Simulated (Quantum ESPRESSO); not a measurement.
Band-structure run, with input and output: ZrS2 (part 2 of 2)

ZrS2 (P-3m1, 3 atoms in the cell); Kohn-Sham DFT of a periodic cell, r2SCAN, SG15 PBE 1.2, no spin polarisation (Quantum ESPRESSO 7.5); cutoff 897.98 eV, 6×6×4 k-mesh, fermi-dirac of 0.05 eV. The structure derives from a Materials Project entry.

The program's output, continued:
```
   -44.7905 -21.9595 -21.8338 -21.8252  -5.9094  -5.6805   2.3084   3.0716
     3.7810   3.8915   4.2209   4.9353   8.4688   9.6371  10.0059  11.4517
    12.4975  14.7017  15.1731

          k = 0.1911-0.5518 0.1752 (  4357 PWs)   bands (ev):

   -44.7905 -21.9594 -21.8338 -21.8253  -5.8974  -5.6934   2.2739   2.9879
     3.7451   4.1178   4.2540   4.9037   8.4683   9.4951  10.0185  11.5518
    12.7059  13.9843  15.5246

          k = 0.1911-0.5518-0.3504 (  4372 PWs)   bands (ev):

   -44.7905 -21.9594 -21.8339 -21.8253  -5.9501  -5.6333   2.2098   2.8067
     3.7066   4.2251   4.3792   5.1564   8.3248   9.5260  10.0094  11.5362
    12.5706  13.9671  14.8215

          k = 0.1911-0.5518-0.1752 (  4357 PWs)   bands (ev):

   -44.7905 -21.9594 -21.8338 -21.8253  -5.9579  -5.6246   2.2457   2.8521
     3.6924   4.1341   4.3192   5.1619   8.3352   9.6671   9.9906  11.4224
    12.4377  14.3781  14.9738

          k = 0.1911-0.3311 0.0000 (  4345 PWs)   bands (ev):

   -44.7972 -21.8866 -21.8538 -21.7855  -6.2762  -5.7159   2.9220   3.0541
     3.2495   3.9670   4.6047   5.7650   8.5492   9.0329   9.9810  11.0513
    12.0658  15.0615  15.7595

          k = 0.1911-0.3311 0.1752 (  4362 PWs)   bands (ev):

   -44.7972 -21.8866 -21.8539 -21.7855  -6.2152  -5.7851   2.6632   3.0828
     3.4784   4.1154   4.6109   5.6789   8.6084   8.9088  10.0535  11.1512
    11.6885  15.1934  15.6402

          k = 0.1911-0.3311-0.3504 (  4356 PWs)   bands (ev):

   -44.7972 -21.8866 -21.8541 -21.7855  -6.1231  -5.8854   2.5675   2.9787
     3.6706   4.3439   4.5689   5.5687   8.7063   8.7630  10.1088  11.2738
    11.3411  15.3850  15.4074

          k = 0.1911-0.3311-0.1752 (  4362 PWs)   bands (ev):

   -44.7972 -21.8866 -21.8539 -21.7855  -6.2152  -5.7851   2.6632   3.0828
     3.4784   4.1154   4.6109   5.6789   8.6084   8.9088  10.0535  11.1512
    11.6885  15.1934  15.6402

          k = 0.1911-0.1104 0.0000 (  4347 PWs)   bands (ev):

   -44.8038 -21.8750 -21.8037 -21.7529  -6.7154  -5.6179   2.2962   3.1344
     3.5026   4.7122   5.5488   6.1858   8.2317   8.8826   9.3479  11.2229
    11.5736  13.7051  14.3087

          k = 0.1911-0.1104 0.1752 (  4344 PWs)   bands (ev):

   -44.8038 -21.8752 -21.8037 -21.7529  -6.6431  -5.7178   2.4559   3.1950
     3.4852   4.6423   5.5881   5.8728   8.1990   8.8800   9.6428  11.1210
    11.4812  13.9808  14.6318

          k = 0.1911-0.1104-0.3504 (  4328 PWs)   bands (ev):

   -44.8038 -21.8753 -21.8037 -21.7529  -6.5364  -5.8577   2.7871   3.1161
     3.5169   4.7426   5.3656   5.4998   8.1781   8.8851   9.7879  11.0354
    11.6999  14.3525  15.1049

          k = 0.1911-0.1104-0.1752 (  4344 PWs)   bands (ev):

   -44.8038 -21.8752 -21.8037 -21.7529  -6.6313  -5.7357   2.5674   3.0992
     3.5354   4.7307   5.4602   5.7634   8.1951   8.8884   9.5152  11.1136
    11.7968  14.1857  14.4460

          k = 0.3823 0.2207 0.0000 (  4336 PWs)   bands (ev):

   -44.7950 -21.9312 -21.8450 -21.7802  -6.1591  -5.7052   2.5434   3.2515
     3.3897   3.6923   5.0452   5.3238   7.9191   9.6227   9.9695  11.9573
    11.9592  14.3039  15.0916

          k = 0.3823 0.2207 0.1752 (  4350 PWs)   bands (ev):

   -44.7950 -21.9312 -21.8451 -21.7802  -6.0667  -5.8093   2.5186   3.0671
     3.6954   3.8598   5.0277   5.0741   7.9005   9.6581   9.8778  11.9677
    12.1993  13.6740  15.5017

          k = 0.3823 0.2207-0.3504 (  4362 PWs)   bands (ev):

   -44.7950 -21.9312 -21.8452 -21.7802  -6.1022  -5.7634   2.3172   2.8776
     3.6267   4.1608   5.1461   5.4321   7.8114   9.6740   9.9884  11.6761
    11.7223  13.6223  14.6076

          k = 0.3823 0.2207-0.1752 (  4350 PWs)   bands (ev):

   -44.7950 -21.9312 -21.8451 -21.7802  -6.1796  -5.6742   2.3163   2.9286
     3.6244   3.8557   5.1636   5.6896   7.8205   9.6358  10.1170  11.4739
    11.7156  13.8866  14.3807

          k = 0.3823 0.4414 0.0000 (  4366 PWs)   bands (ev):

   -44.7905 -21.9595 -21.8338 -21.8252  -5.9094  -5.6805   2.3084   3.0716
     3.7810   3.8915   4.2209   4.9353   8.4688   9.6371  10.0059  11.4517
    12.4975  14.7019  15.1731

          k = 0.3823 0.4414 0.1752 (  4357 PWs)   bands (ev):

   -44.7905 -21.9595 -21.8338 -21.8253  -5.8974  -5.6934   2.2739   2.9879
     3.7451   4.1178   4.2540   4.9037   8.4683   9.4951  10.0185  11.5518
    12.7059  13.9843  15.5246

          k = 0.3823 0.4414-0.3504 (  4372 PWs)   bands (ev):

   -44.7905 -21.9594 -21.8339 -21.8253  -5.9501  -5.6333   2.2098   2.8067
     3.7066   4.2251   4.3792   5.1564   8.3248   9.5260  10.0094  11.5362
    12.5706  13.9671  14.8216

          k = 0.3823 0.4414-0.1752 (  4357 PWs)   bands (ev):

   -44.7905 -21.9594 -21.8338 -21.8252  -5.9579  -5.6246   2.2457   2.8521
     3.6924   4.1341   4.3192   5.1619   8.3352   9.6671   9.9906  11.4224
    12.4377  14.3781  14.9738

          k = 0.3823 0.6621 0.0000 (  4395 PWs)   bands (ev):

   -44.7883 -21.9129 -21.9129 -21.8242  -5.7222  -5.7221   2.8182   2.8803
     2.8804   4.2063   4.2064   4.7481   8.8117   9.8084   9.8084  11.6285
    11.6285  14.6438  16.6372

          k = 0.3823 0.6621 0.1752 (  4359 PWs)   bands (ev):

   -44.7883 -21.9129 -21.9129 -21.8243  -5.7233  -5.7231   2.8136   2.8137
     2.9408   4.3208   4.3209   4.5470   8.8662   9.6818   9.6818  11.8729
    11.8729  14.8461  16.0644

          k = 0.3823 0.6621-0.3504 (  4356 PWs)   bands (ev):

   -44.7883 -21.9129 -21.9129 -21.8243  -5.7243  -5.7242   2.7551   2.7552
     3.0980   4.3150   4.4283   4.4284   8.9181   9.5696   9.5696  12.1354
    12.1354  15.0138  15.4984

          k = 0.3823 0.6621-0.1752 (  4359 PWs)   bands (ev):

   -44.7883 -21.9129 -21.9129 -21.8243  -5.7233  -5.7231   2.8136   2.8137
     2.9408   4.3208   4.3209   4.5470   8.8662   9.6818   9.6818  11.8729
    11.8729  14.8461  16.0644

          k = 0.3823-0.4414 0.0000 (  4366 PWs)   bands (ev):

   -44.7905 -21.9595 -21.8338 -21.8252  -5.9094  -5.6805   2.3084   3.0716
     3.7810   3.8915   4.2209   4.9353   8.4688   9.6371  10.0059  11.4517
    12.4975  14.7017  15.1731

          k = 0.3823-0.4414 0.1752 (  4357 PWs)   bands (ev):

   -44.7905 -21.9594 -21.8338 -21.8253  -5.9579  -5.6246   2.2457   2.8521
     3.6924   4.1341   4.3192   5.1619   8.3352   9.6671   9.9906  11.4224
    12.4377  14.3781  14.9738

          k = 0.3823-0.4414-0.3504 (  4372 PWs)   bands (ev):

   -44.7905 -21.9594 -21.8339 -21.8253  -5.9501  -5.6333   2.2098   2.8067
     3.7066   4.2251   4.3792   5.1564   8.3248   9.5260  10.0094  11.5362
    12.5706  13.9671  14.8216

          k = 0.3823-0.4414-0.1752 (  4357 PWs)   bands (ev):

   -44.7905 -21.9594 -21.8338 -21.8253  -5.8974  -5.6934   2.2739   2.9879
     3.7451   4.1178   4.2540   4.9037   8.4683   9.4951  10.0185  11.5518
    12.7059  13.9843  15.5246

          k = 0.3823-0.2207 0.0000 (  4336 PWs)   bands (ev):

   -44.7950 -21.9312 -21.8450 -21.7802  -6.1591  -5.7052   2.5434   3.2515
     3.3897   3.6923   5.0452   5.3238   7.9191   9.6227   9.9695  11.9573
    11.9592  14.3039  15.0918

          k = 0.3823-0.2207 0.1752 (  4350 PWs)   bands (ev):

   -44.7950 -21.9312 -21.8451 -21.7802  -6.1796  -5.6742   2.3163   2.9286
     3.6244   3.8557   5.1636   5.6896   7.8205   9.6358  10.1170  11.4739
    11.7156  13.8866  14.3807

          k = 0.3823-0.2207-0.3504 (  4362 PWs)   bands (ev):

   -44.7950 -21.9312 -21.8452 -21.7802  -6.1022  -5.7634   2.3172   2.8776
     3.6267   4.1608   5.1461   5.4321   7.8114   9.6740   9.9884  11.6761
    11.7223  13.6223  14.6076

          k = 0.3823-0.2207-0.1752 (  4350 PWs)   bands (ev):

   -44.7950 -21.9312 -21.8451 -21.7802  -6.0667  -5.8093   2.5186   3.0671
     3.6954   3.8598   5.0277   5.0741   7.9005   9.6581   9.8778  11.9677
    12.1993  13.6740  15.5014

          k = 0.3823-0.0000 0.0000 (  4345 PWs)   bands (ev):

   -44.7972 -21.8866 -21.8538 -21.7855  -6.2762  -5.7159   2.9220   3.0541
     3.2495   3.9670   4.6047   5.7650   8.5492   9.0329   9.9810  11.0513
    12.0658  15.0615  15.7594

          k = 0.3823-0.0000 0.1752 (  4362 PWs)   bands (ev):

   -44.7972 -21.8866 -21.8539 -21.7855  -6.2152  -5.7851   2.6632   3.0828
     3.4784   4.1154   4.6109   5.6789   8.6084   8.9088  10.0535  11.1512
    11.6885  15.1934  15.6402

          k = 0.3823-0.0000-0.3504 (  4356 PWs)   bands (ev):

   -44.7972 -21.8866 -21.8541 -21.7855  -6.1231  -5.8854   2.5675   2.9787
     3.6706   4.3439   4.5689   5.5687   8.7063   8.7630  10.1088  11.2738
    11.3411  15.3850  15.4074

          k = 0.3823-0.0000-0.1752 (  4362 PWs)   bands (ev):

   -44.7972 -21.8866 -21.8539 -21.7855  -6.2152  -5.7851   2.6632   3.0828
     3.4784   4.1154   4.6109   5.6789   8.6084   8.9088  10.0535  11.1512
    11.6885  15.1934  15.6402

          k =-0.5734-0.3311 0.0000 (  4350 PWs)   bands (ev):

   -44.7905 -21.9929 -21.8305 -21.7937  -6.0180  -5.5649   1.8650   3.5769
     3.6844   3.8519   4.5251   4.9923   7.7571   9.8900  10.1612  12.3199
    12.6078  13.5519  14.7709

          k =-0.5734-0.3311 0.1752 (  4348 PWs)   bands (ev):

   -44.7905 -21.9929 -21.8306 -21.7937  -6.0523  -5.5213   1.8163   3.2379
     3.6236   3.9555   4.9931   5.0931   7.6934   9.8850  10.1617  12.1149
    12.6852  13.1564  14.3695

          k =-0.5734-0.3311-0.3504 (  4372 PWs)   bands (ev):

   -44.7905 -21.9928 -21.8307 -21.7937  -6.0819  -5.4824   1.7611   3.0723
     3.5696   3.9812   5.1882   5.4026   7.5993   9.8792  10.1613  11.9311
    12.6313  13.0557  14.0561

          k =-0.5734-0.1104 0.0000 (  4366 PWs)   bands (ev):

   -44.7905 -21.9595 -21.8338 -21.8252  -5.9094  -5.6805   2.3084   3.0716
     3.7810   3.8915   4.2209   4.9353   8.4688   9.6371  10.0059  11.4517
    12.4975  14.7018  15.1733

          k =-0.5734-0.1104 0.1752 (  4357 PWs)   bands (ev):

   -44.7905 -21.9594 -21.8338 -21.8252  -5.9579  -5.6246   2.2457   2.8521
     3.6924   4.1341   4.3192   5.1619   8.3352   9.6671   9.9906  11.4224
    12.4377  14.3781  14.9738

          k =-0.5734-0.1104-0.3504 (  4372 PWs)   bands (ev):

   -44.7905 -21.9594 -21.8339 -21.8253  -5.9501  -5.6333   2.2098   2.8067
     3.7066   4.2251   4.3792   5.1564   8.3248   9.5260  10.0094  11.5362
    12.5706  13.9671  14.8215

          k =-0.5734-0.1104-0.1752 (  4357 PWs)   bands (ev):

   -44.7905 -21.9595 -21.8338 -21.8253  -5.8974  -5.6934   2.2739   2.9879
     3.7451   4.1178   4.2540   4.9037   8.4683   9.4951  10.0185  11.5518
    12.7059  13.9843  15.5247

          k =-0.5734 0.1104 0.0000 (  4366 PWs)   bands (ev):

   -44.7905 -21.9595 -21.8338 -21.8252  -5.9094  -5.6805   2.3084   3.0716
     3.7810   3.8915   4.2209   4.9353   8.4688   9.6371  10.0059  11.4517
    12.4975  14.7018  15.1731

          k =-0.5734 0.1104 0.1752 (  4357 PWs)   bands (ev):

   -44.7905 -21.9595 -21.8338 -21.8253  -5.8974  -5.6934   2.2739   2.9879
     3.7451   4.1178   4.2540   4.9037   8.4683   9.4951  10.0185  11.5518
    12.7059  13.9843  15.5246

          k =-0.5734 0.1104-0.3504 (  4372 PWs)   bands (ev):

   -44.7905 -21.9594 -21.8339 -21.8253  -5.9501  -5.6333   2.2098   2.8067
     3.7066   4.2251   4.3792   5.1564   8.3248   9.5260  10.0094  11.5362
    12.5706  13.9671  14.8215

          k =-0.5734 0.1104-0.1752 (  4357 PWs)   bands (ev):

   -44.7905 -21.9594 -21.8338 -21.8252  -5.9579  -5.6246   2.2457   2.8521
     3.6924   4.1341   4.3192   5.1619   8.3352   9.6671   9.9906  11.4224
    12.4377  14.3781  14.9738

          k =-0.5734-0.9932 0.0000 (  4350 PWs)   bands (ev):

   -44.7905 -21.9929 -21.8305 -21.7937  -6.0180  -5.5649   1.8650   3.5769
     3.6844   3.8519   4.5251   4.9923   7.7571   9.8900  10.1612  12.3199
    12.6078  13.5519  14.7709

          k =-0.5734-0.9932 0.1752 (  4348 PWs)   bands (ev):

   -44.7905 -21.9929 -21.8306 -21.7937  -6.0523  -5.5213   1.8163   3.2379
     3.6236   3.9555   4.9931   5.0931   7.6934   9.8850  10.1617  12.1149
    12.6852  13.1564  14.3695

          k =-0.5734-0.9932-0.3504 (  4372 PWs)   bands (ev):

   -44.7905 -21.9928 -21.8307 -21.7937  -6.0819  -5.4824   1.7611   3.0723
     3.5696   3.9812   5.1882   5.4026   7.5993   9.8792  10.1613  11.9311
    12.6313  13.0557  14.0561

     the Fermi energy is     6.9079 ev

!    total energy              =    -136.21210145 Ry
     estimated scf accuracy    <          5.9E-09 Ry
     smearing contrib. (-TS)   =      -0.00000001 Ry
     internal energy E=F+TS    =    -136.21210144 Ry

     The total energy is F=E-TS. E is the sum of the following terms:
     one-electron contribution =     -57.91496693 Ry
     hartree contribution      =      35.85731435 Ry
     xc contribution           =     -20.93734714 Ry
     ewald contribution        =     -93.21710173 Ry

     convergence has been achieved in  10 iterations

     Forces acting on atoms (cartesian axes, Ry/au):

     atom    1 type  1   force =     0.00000003    0.00000006   -0.00000403
     atom    2 type  2   force =     0.00000010    0.00000012   -0.00115225
     atom    3 type  2   force =    -0.00000013   -0.00000018    0.00115628

     Total force =     0.001632     Total SCF correction =     0.000165
     SCF correction compared to forces is large: reduce conv_thr to get better values

     Computing stress (Cartesian axis) and pressure

          total   stress  (Ry/bohr**3)                   (kbar)     P=       -0.22
  -0.00000169   0.00000000  -0.00000000           -0.25        0.00       -0.00
   0.00000000  -0.00000169   0.00000000            0.00       -0.25        0.00
  -0.00000000   0.00000000  -0.00000119           -0.00        0.00       -0.18

=------------------------------------------------------------------------------=
   JOB DONE.
=------------------------------------------------------------------------------=
```

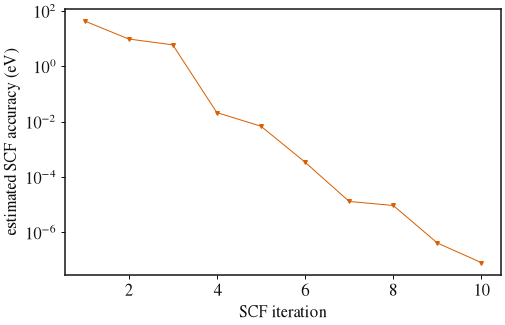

Figure 1. Convergence of the self-consistent field: estimated SCF accuracy against the iteration. The field takes 10 iterations in all.

The run was set up as follows.

Input:
```
&CONTROL
  calculation = 'scf'
  prefix = 'pwscf'
  outdir = './tmp'
  pseudo_dir = './pseudo'
  tprnfor = .true.
  tstress = .true.
  disk_io = 'low'
/
&SYSTEM
  ibrav = 0
  celldm(1) = 8
  nat = 3
  ntyp = 2
  ecutwfc = 66
  nbnd = 19
  input_dft = 'r2scan'
  occupations = 'smearing'
  smearing = 'fd'
  degauss = 0.00367493
  nosym = .true.
/
&ELECTRONS
  conv_thr = 1d-08
  electron_maxstep = 120
  mixing_beta = 0.5
/
ATOMIC_SPECIES
Zr    91.2240 Zr_ONCV_PBE-1.2.upf
S     32.0600 S_ONCV_PBE-1.2.upf
CELL_PARAMETERS alat
  0.8719627550431   0.0000000000000   0.0000000000000
 -0.4359813775215   0.7551418970180   0.0000000000000
  0.0000000000000   0.0000000000000   1.4269976308341
ATOMIC_POSITIONS crystal
Zr     0.0000000000    0.0000000000    0.0000000000
S      0.3333333333    0.6666666667    0.2379099700
S      0.6666666667    0.3333333333    0.7620900300
K_POINTS automatic
6 6 4 0 0 0
```

File bands.in:
```
&CONTROL
  calculation = 'bands'
  prefix = 'pwscf'
  outdir = './tmp'
  pseudo_dir = './pseudo'
  disk_io = 'low'
  verbosity = 'high'
/
&SYSTEM
  ibrav = 0
  celldm(1) = 8
  nat = 3
  ntyp = 2
  ecutwfc = 66
  nbnd = 19
  input_dft = 'r2scan'
  occupations = 'smearing'
  smearing = 'fd'
  degauss = 0.00367493
  nosym = .true.
/
&ELECTRONS
  conv_thr = 1d-08
  electron_maxstep = 120
  mixing_beta = 0.5
  diago_full_acc = .true.
  startingwfc = 'random'
/
ATOMIC_SPECIES
Zr    91.2240 Zr_ONCV_PBE-1.2.upf
S     32.0600 S_ONCV_PBE-1.2.upf
CELL_PARAMETERS alat
  0.8719627550431   0.0000000000000   0.0000000000000
 -0.4359813775215   0.7551418970180   0.0000000000000
  0.0000000000000   0.0000000000000   1.4269976308341
ATOMIC_POSITIONS crystal
Zr     0.0000000000    0.0000000000    0.0000000000
S      0.3333333333    0.6666666667    0.2379099700
S      0.6666666667    0.3333333333    0.7620900300
K_POINTS crystal
60
 0.0000000000  0.0000000000  0.0000000000 1
 0.0625000000  0.0000000000  0.0000000000 1
 0.1250000000  0.0000000000  0.0000000000 1
 0.1875000000  0.0000000000  0.0000000000 1
 0.2500000000  0.0000000000  0.0000000000 1
 0.3125000000  0.0000000000  0.0000000000 1
 0.3750000000  0.0000000000  0.0000000000 1
 0.4375000000  0.0000000000  0.0000000000 1
 0.5000000000  0.0000000000  0.0000000000 1
 0.4583333333  0.0833333333  0.0000000000 1
 0.4166666667  0.1666666667  0.0000000000 1
 0.3750000000  0.2500000000  0.0000000000 1
 0.3333333333  0.3333333333  0.0000000000 1
 0.2962962963  0.2962962963  0.0000000000 1
 0.2592592593  0.2592592593  0.0000000000 1
 0.2222222222  0.2222222222  0.0000000000 1
 0.1851851852  0.1851851852  0.0000000000 1
 0.1481481481  0.1481481481  0.0000000000 1
 0.1111111111  0.1111111111  0.0000000000 1
 0.0740740741  0.0740740741  0.0000000000 1
 0.0370370370  0.0370370370  0.0000000000 1
 0.0000000000  0.0000000000  0.0000000000 1
 0.0000000000  0.0000000000  0.1250000000 1
 0.0000000000  0.0000000000  0.2500000000 1
 0.0000000000  0.0000000000  0.3750000000 1
 0.0000000000  0.0000000000  0.5000000000 1
 0.0625000000  0.0000000000  0.5000000000 1
 0.1250000000  0.0000000000  0.5000000000 1
 0.1875000000  0.0000000000  0.5000000000 1
 0.2500000000  0.0000000000  0.5000000000 1
 0.3125000000  0.0000000000  0.5000000000 1
 0.3750000000  0.0000000000  0.5000000000 1
 0.4375000000  0.0000000000  0.5000000000 1
 0.5000000000  0.0000000000  0.5000000000 1
 0.4666666667  0.0666666667  0.5000000000 1
 0.4333333333  0.1333333333  0.5000000000 1
 0.4000000000  0.2000000000  0.5000000000 1
 0.3666666667  0.2666666667  0.5000000000 1
 0.3333333333  0.3333333333  0.5000000000 1
 0.3000000000  0.3000000000  0.5000000000 1
 0.2666666667  0.2666666667  0.5000000000 1
 0.2333333333  0.2333333333  0.5000000000 1
 0.2000000000  0.2000000000  0.5000000000 1
 0.1666666667  0.1666666667  0.5000000000 1
 0.1333333333  0.1333333333  0.5000000000 1
 0.1000000000  0.1000000000  0.5000000000 1
 0.0666666667  0.0666666667  0.5000000000 1
 0.0333333333  0.0333333333  0.5000000000 1
 0.0000000000  0.0000000000  0.5000000000 1
 0.5000000000  0.0000000000  0.5000000000 1
 0.5000000000  0.0000000000  0.3750000000 1
 0.5000000000  0.0000000000  0.2500000000 1
 0.5000000000  0.0000000000  0.1250000000 1
 0.5000000000  0.0000000000  0.0000000000 1
 0.3333333333  0.3333333333  0.0000000000 1
 0.3333333333  0.3333333333  0.1000000000 1
 0.3333333333  0.3333333333  0.2000000000 1
 0.3333333333  0.3333333333  0.3000000000 1
 0.3333333333  0.3333333333  0.4000000000 1
 0.3333333333  0.3333333333  0.5000000000 1
```

Launched with:
```bash
OMP_NUM_THREADS=1 mpirun -n 2 pw.x -nk 2 -in pw.in > pw.out
OMP_NUM_THREADS=1 mpirun -n 2 pw.x -nk 2 -in bands.in > bands.out
```

Summary:

| quantity | value |
| --- | --- |
| outcome | converged |
| space group (tolerance 0.01 Å) | P-3m1 (164) |
| electrons treated | 24 |
| free energy | −1853.2601 eV |
| Fermi energy of the self-consistent step | 6.908 eV |
| gap on the k-point mesh | 1.41 eV |
| gap on the band path | 1.37 eV |
| pressure | −0.02 GPa |
| largest force (length of the vector) | 0.030 eV/Å |
| hardware | 2 threads of Arm Neoverse V1, 24 GiB of memory available, shared host |
| wall time | 4.9 min (CPU time 9.8 min) |
| peak memory | 0.26 GiB |

Remarks:

Further notes kept with the run: potentials made for another functional. Notes on the run: SCF correction compared to forces is large. Points of doubt noted for this run: potentials made for another functional.
